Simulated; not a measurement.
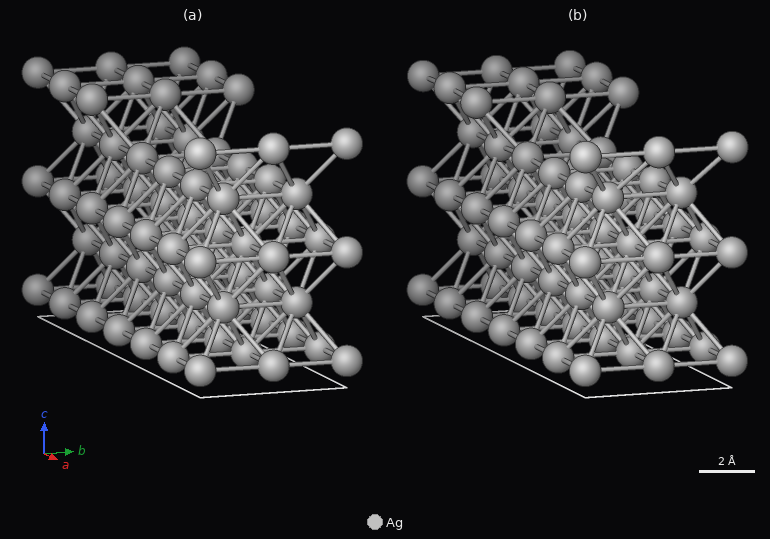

The structure of a slab of composition Ag (cut from the Fm-3m phase) before (left) and after (right) a constrained relaxation, at one scale.

Style: ball-and-stick. Shown: the 1 × 2 repeat of the cell, outlined in the plane, without the vacuum, slightly off an axis.

Case: stripe over 3 of 6 cells, two steps. 12 atoms are held fixed.

All numbers below come from DFT PBEsol, scalar-relativistic, plane waves, PAW. Settings: plane-wave cutoff 420 eV; k-point mesh 2 × 12 × 1; occupations gaussian; smearing width 0.1 eV; no spin polarisation; dipole correction; atoms relaxed in a fixed cell; force threshold 0.02 eV/Å; at most 45 steps.

### Describe what moved and what it gained.

The energy falls by 70.3 meV per cell of the calculation in 2 accepted moves (3 points after the start). The largest force component left free by the constraints goes from 0.36 to 0.012 eV/Å. 1 step only repeated the SCF at the same geometry. The largest moves, 0.13 Å, are those of Ag atoms. The cell doesn't change. Near-neighbour distances that change, for instance: Ag–Ag 2.867 → 2.782 Å, Ag–Ag 2.867 → 2.813 Å, Ag–Ag 2.867 → 2.919 Å, Ag–Ag 2.867 → 2.837 Å. The run took 7.4 min on 4 threads of Intel(R) Xeon(R) Platinum 8375C CPU @ 2.90GHz (Ice Lake), on a shared host, peak memory 6.7 GiB.
